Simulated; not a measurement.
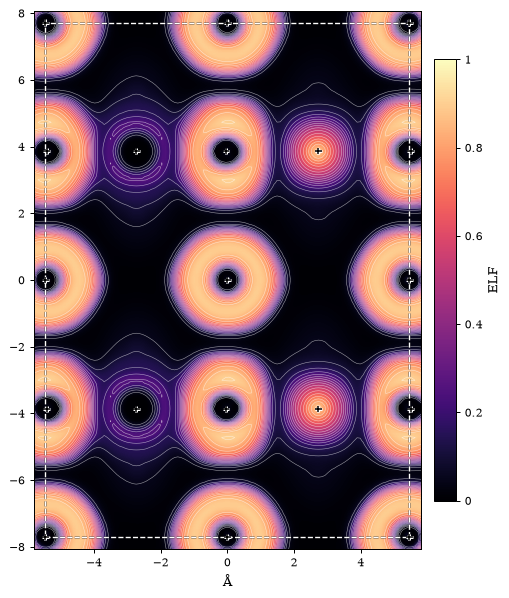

The ELF on a plane through atoms (crosses mark nuclei in the plane).

Method: Kohn-Sham DFT of a periodic cell, PBEsol, built-in PAW.

Candidates:
A. Cs$_{2}$InAgBr$_{6}$, a = 10.91 Å, b = 10.91 Å, c = 10.91 Å, α = 90.00°, β = 90.00°, γ = 90.00°. Space group Fm-3m; a structure from a database of computed crystals, not necessarily the ambient phase.
B. CuS, a = 3.76 Å, b = 6.57 Å, c = 16.23 Å, α = 90.00°, β = 90.00°, γ = 90.00°. Space group Cmcm; not relaxed (largest force 1.1 eV/Å).
C. TiAl, a = 2.77 Å, b = 2.77 Å, c = 4.53 Å, α = 90.00°, β = 90.00°, γ = 120.00°. Space group P-6m2; a structure from a database of computed crystals, not necessarily the ambient phase; computed pressure about 10 GPa in this cell.

> Which candidate gave the map?

Candidate A: Cs$_{2}$InAgBr$_{6}$ on the (101) plane of the conventional cell, which holds Cs, In, Ag and Br. In–Br (2.69 Å): the ELF is about 0.40 at the midpoint and 0.20 at its lowest between the atoms. Ag–Br (2.76 Å): the ELF is about 0.20 at the midpoint.

Wall times: PBEsol cell relaxation (2 runs, 2 to 10 atoms), 7.5 to 24 s each on 2 to 4 threads; PBEsol band structure (12 atoms), 44 s on 4 threads. They ran on AMD EPYC 7R13 (Zen 3). Each time covers all that its run computed. The hosts were shared, so the times are rough. The program was a development build.
